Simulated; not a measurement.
## Run report: Ir, geometry relaxation (part 2 of 2)

The same run, continued: Ir (slab, 4 atoms in the cell); DFT r2SCAN, scalar-relativistic, plane waves, PAW, no spin polarisation; cutoff 500 eV, 12×12×1 k-mesh, Gaussian smearing of 0.1 eV. The structure derives from an entry of the Crystallography Open Database. The input holds or restrains some coordinates. It belongs to a series of runs on one base structure; here: clean slab, lower half held.

Geometry of the input (Å; fractional positions):
```
2.7183  0.0000  0.0000
-1.3591  2.3541  0.0000
0.0000  0.0000  23.6584
Ir 0.6667  0.3333  0.3593
Ir 0.3333  0.6667  0.4531
Ir 0.0000  0.0000  0.5469
Ir 0.6667  0.3333  0.6407
```

## What the program printed, continued
```
SCF iter   1: F=—  HF=-47792.920406 eV  |F-HF|=—  |Δ(HF+E_count)|=         —  Δρ=4.78e-4  dr2=3.06e-3  dr2_τ=6.75e-3  ethr=3.29e-6  p=0.001 e·Å  D=1.21e-3 V/Å  ΔV_dip=-0.03 eV  dr2_dipole=1.48e-3  V_vac-E_F(+/−)=5.47/5.50 eV  ⟨swp⟩=2.7  Hψ=1619  notcnv=0  defer=11
efield: sawtooth ramp at fractional position 0.9800 (handed on by an earlier solve), width 0.0400; the density the first Hamiltonian is built on has a dipole p = 0.001 e·Å; the dipole correction subtracts the counter field D = 1.21e-3 V/Å, which shifts the + side's vacuum level by -0.03 eV against the − side's; the planar-averaged density in the ramp window peaks in size at 1.5e-5 e/Å³
preconditioner: auto → LDOS  [metal: Δε(μ)=0.085 eV  Ē_g=6.606 eV  σ=0.100 eV  W_gap=0.45  n_scr=16 (ndim 8)  ℏωp=18.1 eV  f_vac=0.567  D(μ)=4.40/eV (n_scr^D=16)  β→1.0]
SCF iter   2: F=—  HF=-47792.922964 eV  |F-HF|=—  |Δ(HF+E_count)|=   2.56e-3  Δρ=4.22e-4  dr2=7.79e-4  dr2_τ=3.45e-5  ethr=3.29e-6  p=-0.000 e·Å  D=-1.48e-4 V/Å  ΔV_dip=0.00 eV  dr2_dipole=1.98e-4  V_vac-E_F(+/−)=5.50/5.49 eV  ⟨swp⟩=2.0  Hψ=1227  notcnv=0  defer=11
SCF iter   3: F=—  HF=-47792.922848 eV  |F-HF|=—  |Δ(HF+E_count)|=   1.16e-4  Δρ=1.67e-4  dr2=7.07e-5  dr2_τ=5.20e-6  ethr=1.15e-6  p=0.000 e·Å  D=4.90e-4 V/Å  ΔV_dip=-0.01 eV  dr2_dipole=1.96e-5  V_vac-E_F(+/−)=5.48/5.49 eV  ⟨swp⟩=2.0  Hψ=1073  notcnv=0  defer=11
SCF iter   4: F=—  HF=-47792.922925 eV  |F-HF|=—  |Δ(HF+E_count)|=   7.76e-5  Δρ=5.30e-5  dr2=1.46e-5  dr2_τ=5.83e-7  ethr=1.04e-7  p=0.001 e·Å  D=8.68e-4 V/Å  ΔV_dip=-0.02 eV  dr2_dipole=1.28e-6  V_vac-E_F(+/−)=5.47/5.49 eV  ⟨swp⟩=2.1  Hψ=1137  notcnv=0  defer=11
SCF iter   5: F=—  HF=-47792.922923 eV  |F-HF|=—  |Δ(HF+E_count)|=   2.02e-6  Δρ=1.55e-5  dr2=6.62e-7  dr2_τ=5.46e-8  ethr=2.15e-8  p=0.001 e·Å  D=1.01e-3 V/Å  ΔV_dip=-0.02 eV  dr2_dipole=4.65e-8  V_vac-E_F(+/−)=5.47/5.50 eV  ⟨swp⟩=2.0  Hψ=1165  notcnv=0  defer=11
SCF iter   6: F=—  HF=-47792.922924 eV  |F-HF|=—  |Δ(HF+E_count)|=   1.13e-7  Δρ=7.13e-6  dr2=1.38e-7  dr2_τ=9.69e-9  ethr=1.47e-10  p=0.001 e·Å  D=1.08e-3 V/Å  ΔV_dip=-0.03 eV  dr2_dipole=1.69e-8  V_vac-E_F(+/−)=5.47/5.50 eV  ⟨swp⟩=17.8  Hψ=7358  notcnv=0
SCF iter   7: F=-47792.922924 eV  HF=-47792.922924 eV  |F-HF|=1.54e-8  |Δ(HF+E_count)|=   6.85e-8  Δρ=2.64e-6  dr2=1.29e-8  dr2_τ=1.13e-9  ethr=1.47e-10  p=0.001 e·Å  D=1.09e-3 V/Å  ΔV_dip=-0.03 eV  dr2_dipole=8.34e-10  V_vac-E_F(+/−)=5.47/5.50 eV  ⟨swp⟩=13.1  Hψ=6288  notcnv=0
SCF 4 converged in 7 iterations: F = -47792.922924 eV  dr2 = 1.29e-8
relax step   4: F+E_penalty+E_count = -47792.92292368 eV  Δ(F+E_penalty+E_count) = -1.323e-4 eV  max|allowed force component| = 9.449e-3 eV/Å  Δτ_max = 0.0057 Å  (7 SCF iters, accepted)
iter 1 solved again at ethr=1.91e-11 eV; its pass at ethr=3.10e-3 eV (dr2=1.30e-8 eV) is discarded
SCF iter   1: F=—  HF=-47792.922924 eV  |F-HF|=—  |Δ(HF+E_count)|=         —  Δρ=2.64e-6  dr2=1.29e-8  dr2_τ=1.13e-9  ethr=1.91e-11  p=0.001 e·Å  D=1.09e-3 V/Å  ΔV_dip=-0.03 eV  dr2_dipole=8.34e-10  V_vac-E_F(+/−)=5.47/5.50 eV  ⟨swp⟩=1.0  Hψ=2503  notcnv=0
efield: sawtooth ramp at fractional position 0.9800 (kept from the solve that this one continues, or follows in the run), width 0.0400; the density the first Hamiltonian is built on has a dipole p = 0.001 e·Å; the dipole correction subtracts the counter field D = 1.09e-3 V/Å, which shifts the + side's vacuum level by -0.03 eV against the − side's; the planar-averaged density in the ramp window peaks in size at 1.5e-5 e/Å³
preconditioner: auto → LDOS  [metal: Δε(μ)=0.084 eV  Ē_g=6.607 eV  σ=0.100 eV  W_gap=0.44  n_scr=16 (ndim 8)  ℏωp=18.1 eV  f_vac=0.567  D(μ)=4.38/eV (n_scr^D=16)  β→1.0]
SCF iter   2: F=-47792.922924 eV  HF=-47792.922924 eV  |F-HF|=1.10e-8  |Δ(HF+E_count)|=   2.54e-8  Δρ=1.53e-6  dr2=1.46e-8  dr2_τ=3.84e-10  ethr=1.89e-11  p=0.001 e·Å  D=1.09e-3 V/Å  ΔV_dip=-0.03 eV  dr2_dipole=3.29e-10  V_vac-E_F(+/−)=5.47/5.50 eV  ⟨swp⟩=12.3  Hψ=5976  notcnv=0
SCF 5 converged in 2 iterations: F = -47792.922924 eV  dr2 = 1.46e-8
```

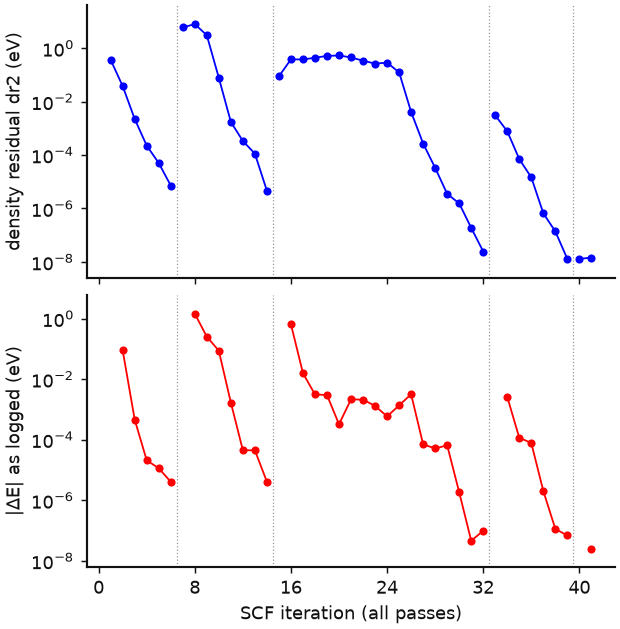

**Figure 1.** Convergence of the self-consistent field: density residual dr2 and size of the energy change against the SCF iteration. Dotted lines part the SCF passes that the log prints in full.

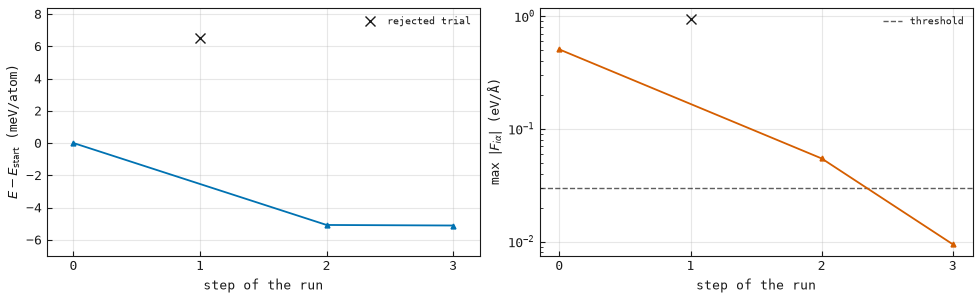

**Figure 2.** Progress of the restrained relaxation, step by step (the first geometry is step 0 here and step 1 in the log).

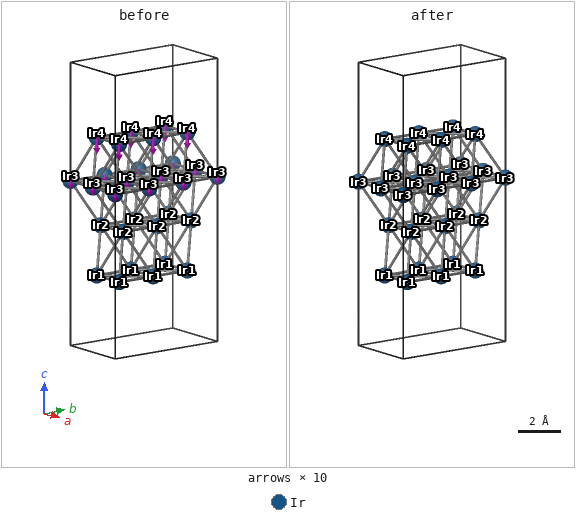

**Figure 3.** Before (left) and after (right) the restrained relaxation, at one scale (ball-and-stick view of the 2 × 3 repeat of the cell, with the vacuum cut short, seen slightly off an axis). The pink arrows give the displacements, magnified 10 times. After 3 geometry steps the energy has fallen by 5.1 meV per atom. Largest force component left free by the constraints: 0.51 eV/Å at the start, 0.0094 eV/Å at the end. The line search rejected the trial step at point 1 (counted from 0) and went back. The atom that moves furthest is Ir4 (0.081 Å). The cell doesn't change. Distances before and after: Ir3–Ir4 2.718 → 2.684 Å, Ir2–Ir3 2.718 → 2.686 Å. (Atoms are counted from 1 in the order of the input.)

```
WARN: The output density's exchange-correlation potential varies sharply where the density is thin. Do not read a vacuum level from v_tot or v_xc, or from such a field of the output density. On a cell that repeats whose density bears no net charge and no dipole along the vacuum's axis use v_es (v_loc + v_h of the components); under efield.dipole_correction with no amplitude use v_es + v_field, which holds any external_charges[].barrier, or the levels of the report's work_function block, which leave it out; under a non-zero efield.amplitude the vacuum is tilted and has no level; on a cell that repeats and bears such a dipole with no correction it is tilted too, and efield.dipole_correction with no amplitude gives each side of its ramp a level where efield: is served; in a cell that repeats whose density bears a net charge (total_charge, or a fill off its count) it is curved and has none; of a slab under crystal.periodic whose density bears no net charge use v_es, which has a level on each side, short of where the two are joined; of another it falls or rises all the way out and has none; of a slab beside external_charges read slab_vacuum_level instead, which it has where they leave it neutral. The grid or the basis barely resolves most such structure, and the values can differ between equally converged runs; as a rule a tighter scf.convergence.dr2_threshold does not remove it. Where the density itself ripples (under the LDA too) a higher basis.ecutwfc lessens it. The files hold the spikes' plane waves up to the density's cutoff. Files: v_tot_of_output_density and the like, and their columns of v_z.tsv (output.write_potential); v_xc_of_output_density and the like, and their columns of v_comp_z.tsv (output.write_potential_components). Measured: with its Gaussian average of σ = 0.25 Å subtracted twice, the exchange-correlation potential is over 0.1 eV at 2742 of the grid points where the equally averaged density (valence and model cores) is under 1e-3 e/Å³, and 0.609 eV at the most among them, at an averaged density of 5.5e-9 e/Å³. The input density's (outcome.potential() and, of a run that writes arrays, v_tot and v_xc) is over 0.1 eV, so measured, at 82 points of its own thin density, 0.184 eV at the most. See output.write_potential in the manual, Limitations
SCF converged after 2 iterations
Free energy (F): -47792.922924 eV
Harris-Foulkes:  -47792.922924 eV  (|F-HF|=1.10e-8)
Internal energy: -47792.901018 eV  (E = F + TS)
E sigma→0 (E₀):  -47792.911971 eV
Entropy (-TS):   -0.021906 eV (-5.477 meV/atom)
Fermi energy:    6.105253 eV
Dipole field:    D = 0.001121 V/Å  (p = 0.000938 e·Å, saw-weighted, corrected)
Work function:   Φ+ = 5.4689 eV   Φ− = 5.4954 eV
Levels:          The Fermi level and band energies are counted from a zero that moves with the ramp; work functions are not
--- Per-component energies (eV) ---
  E_band       = -1706.426601
  E_kinetic    = 2487.683178
  E_local      = -108849.708199  (includes V_loc(G=0)·N_el)
  E_nonlocal   = 297.107599
  E_hartree    = 53281.711470
  E_xc         = -1017.956891
  E_vxc        = -1328.944159  (∫ρ·V_xc dr)
  E_paw        = -36998.785723  (= ΣΔE_a)
  E_vpaw       = -958.845665  (= ΣTr[D̂ρ^β])
  E_aug_tail   = -0.000048  (compensation charges beyond the density's cutoff)
  E_vtau       = 82.876221  (kinetic-family band-sum trace: ∫τ·v_τ [+ j·A + Jᵃ·Aᵃ] dr)
  E_efield     = 0.000001  (sawtooth field / dipole correction)
  E_vefield    = 0.002308  (∫n·V_field dr)
  E_ewald      = 43008.315170
  E_core_change = -1.267574  (= ΣΔE_core)
  E_smearing   = -0.021906  (= −TS)
  E_closure    = 0.000000  (closes the sum)
  Σ components = -47792.922924   (vs F -47792.922924, Δ=0.00e0)
--- Forces (eV/Å), atoms counted from 1 ---
  atom   1  Ir     0.00000000     0.00000000     0.42499577
  atom   2  Ir     0.00000000     0.00000000    -0.41980137
  atom   3  Ir    -0.00000000    -0.00000000    -0.00938826
  atom   4  Ir    -0.00000000    -0.00000000     0.00421795
  max |Σ_I F_I| component: 2.41e-5 eV/Å
--- Band table (eV; the first three rows and the last of 19) ---
  k-point 0: bands = ["-88.9567", "-88.8835", "-88.2998", "-88.2571", "-45.5229", "-45.0854", "-44.8799", "-44.8799", "-44.7898", "-44.7898", "-44.4284", "-44.3678", "-44.2581", "-44.2581", "-44.2185", "-44.2185", "-4.8463", "-3.2594", "-2.0928", "-1.9841", "1.9876", "2.0345", "2.0345", "2.0758", "2.2178", "2.2178", "2.8840", "2.8840", "2.9878", "3.0706", "3.0706", "4.7765", "4.7765", "5.1600", "5.1600", "5.3959", "6.1519", "6.1519", "6.3791", "6.9046", "6.9046"]
  k-point 1: bands = ["-88.9530", "-88.8806", "-88.2966", "-88.2538", "-45.5099", "-45.0930", "-44.9151", "-44.8920", "-44.8354", "-44.7990", "-44.4230", "-44.3656", "-44.3001", "-44.2683", "-44.2609", "-44.2288", "-4.5661", "-2.9847", "-1.8244", "-1.6996", "1.6210", "1.7961", "1.8835", "2.2559", "2.3838", "2.4366", "2.6809", "2.7352", "3.0734", "3.1223", "3.2814", "4.5392", "4.6028", "4.6939", "5.1826", "5.2215", "5.6456", "6.1508", "6.9253", "7.0234", "8.2563"]
  k-point 2: bands = ["-88.9428", "-88.8726", "-88.2877", "-88.2449", "-45.4752", "-45.1395", "-44.9939", "-44.9464", "-44.9249", "-44.8244", "-44.4246", "-44.4026", "-44.3801", "-44.3527", "-44.2961", "-44.2568", "-3.7940", "-2.2687", "-1.1608", "-0.9550", "0.9731", "1.3153", "1.4205", "2.3302", "2.3587", "2.5783", "2.7195", "2.8950", "3.0551", "3.5453", "3.8594", "3.8674", "4.1499", "4.5415", "4.7768", "5.2542", "6.1452", "6.1941", "6.9746", "8.1982", "9.9069"]
  k-point 18: bands = ["-88.8936", "-88.8350", "-88.2452", "-88.2023", "-45.3884", "-45.3747", "-45.3696", "-45.2221", "-45.1056", "-45.0714", "-44.6962", "-44.6689", "-44.6560", "-44.6338", "-44.3761", "-44.3177", "-0.2769", "-0.2765", "-0.2704", "0.4745", "0.5869", "0.8250", "1.0027", "2.0127", "2.0340", "2.9326", "2.9489", "2.9937", "2.9959", "4.1755", "4.6622", "4.7179", "5.9272", "6.4489", "6.5659", "6.5693", "11.9699", "12.0849", "12.0874", "12.9935", "14.0611"]
--- Relaxed structure (4 steps of the walk, 3 accepted, 0 SCFs on fresh bases) ---
  F+E_penalty+E_count = -47792.92292368 eV   max|allowed force component| = 9.449e-3 eV/Å
  atoms:
    - { symbol: Ir, position: [0.6666666666666667, 0.33333333333333337, 0.3592804137999999] }
    - { symbol: Ir, position: [0.33333333333333326, 0.6666666666666669, 0.4530934713] }
    - { symbol: Ir, position: [-2.3129646347434492e-17, -1.850371707600889e-17, 0.5452313701200444] }
    - { symbol: Ir, position: [0.6666666666666667, 0.33333333333333337, 0.6372772059601404] }
```

## Trajectory as extended XYZ (Å, eV, eV/Å), 4 frames, from step=1 to step=4
```
4
Lattice="2.7183 0.0000 0.0000 -1.3591 2.3541 0.0000 0.0000 0.0000 23.6584" Properties=species:S:1:pos:R:3:forces:R:3 step=1 energy=-47792.90246
Ir    1.3591    0.7847    8.5000    0.0000   0.0000   0.5069
Ir    0.0000    1.5694   10.7195    0.0000   0.0000  -0.0402
Ir    0.0000    0.0000   12.9389    0.0000   0.0000   0.0402
Ir    1.3591    0.7847   15.1584    0.0000   0.0000  -0.5069
4
Lattice="2.7183 0.0000 0.0000 -1.3591 2.3541 0.0000 0.0000 0.0000 23.6584" Properties=species:S:1:pos:R:3:forces:R:3 step=2 energy=-47792.87630 accepted=F
Ir    1.3591    0.7847    8.5000    0.0000   0.0000   0.3124
Ir    0.0000    1.5694   10.7195    0.0000   0.0000  -1.0517
Ir    0.0000    0.0000   12.8499    0.0000   0.0000  -0.2086
Ir    1.3591    0.7847   14.9635    0.0000   0.0000   0.9482
4
Lattice="2.7183 0.0000 0.0000 -1.3591 2.3541 0.0000 0.0000 0.0000 23.6584" Properties=species:S:1:pos:R:3:forces:R:3 step=3 energy=-47792.92279
Ir    1.3591    0.7847    8.5000    0.0000   0.0000   0.4213
Ir    0.0000    1.5694   10.7195    0.0000   0.0000  -0.4415
Ir    0.0000    0.0000   12.8977    0.0000   0.0000  -0.0344
Ir    1.3591    0.7847   15.0713    0.0000   0.0000   0.0546
4
Lattice="2.7183 0.0000 0.0000 -1.3591 2.3541 0.0000 0.0000 0.0000 23.6584" Properties=species:S:1:pos:R:3:forces:R:3 step=4 energy=-47792.92292
Ir    1.3591    0.7847    8.5000    0.0000   0.0000   0.4250
Ir    0.0000    1.5694   10.7195    0.0000   0.0000  -0.4198
Ir    0.0000    0.0000   12.8993    0.0000   0.0000  -0.0094
Ir    1.3591    0.7847   15.0770    0.0000   0.0000   0.0042
```

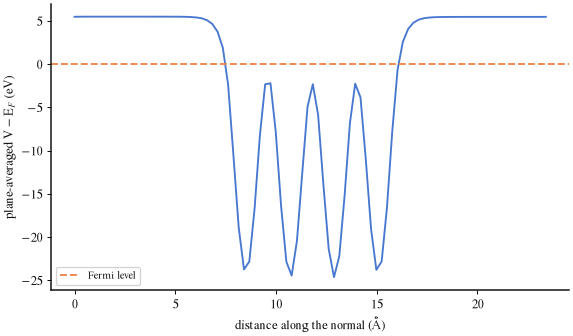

**Figure 4.** Plane average of the electrostatic potential energy of an electron across the cell, from the Fermi level. The vacuum level lies 5.47 eV above the Fermi level on the upper side and 5.50 eV on the lower.

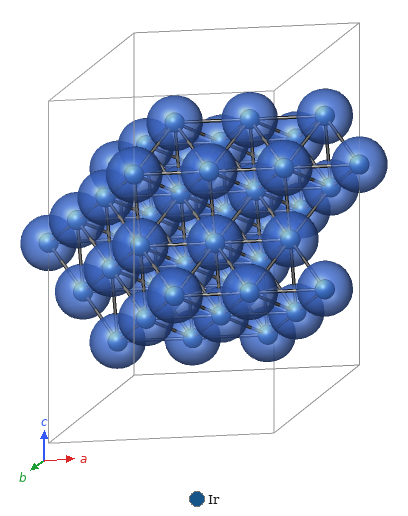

**Figure 5.** Isosurface of the valence pseudo-density at 0.8 e/Å³ (blue), seen at an oblique angle. Sticks mark near contacts. At this value the density breaks into separate islands; it holds about 75 % of the electrons treated as valence (semicore included). It is pinched off along the Ir–Ir (2.68 Å) contacts. On the grid the lowest density along these lines, outside the cores, is 0.47 e/Å³ (Ir–Ir, 2.68 Å). The plotted fields are those of the smooth pseudo-waves, so they aren't physical inside the PAW spheres.

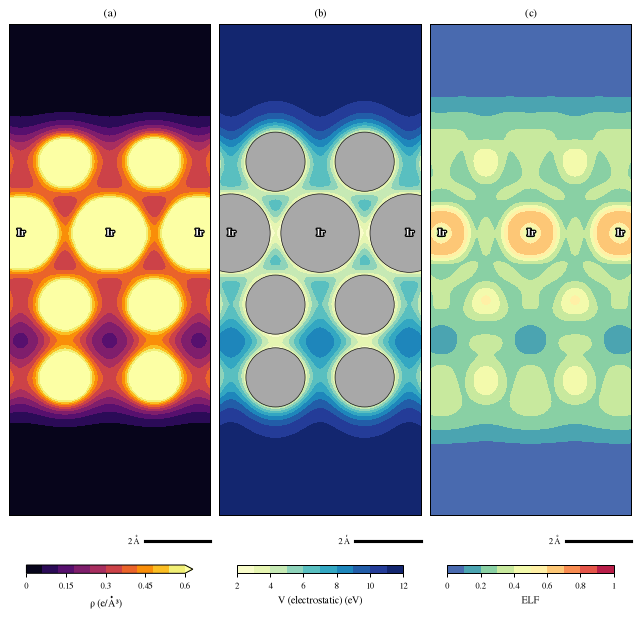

**Figure 6.** (a) valence charge density (pseudo); (b) electrostatic potential (local pseudopotential plus Hartree) felt by an electron; (c) electron localisation function on the (100) plane of the calculation cell, a cut from vacuum to vacuum. Grey discs, where drawn, cover atomic cores. The section cuts through Ir sites. The density dies away to nearly zero in the vacuum. The strong features right at Ir lie inside the PAW spheres (semicore, d or f shells) and say nothing about bonding.

A run of the r2SCAN relaxation behind this (4 atoms in its input) took 59 s of wall time on 2 threads of Arm Neoverse V2, with a peak memory of 0.71 GiB. The command was `dft run input.yaml --threads 2 --pin off --max-ram 5120MiB --backend cpu --events-out ev --progress --plain --runs-dir out`. The host was shared with other jobs. The program was a development build.
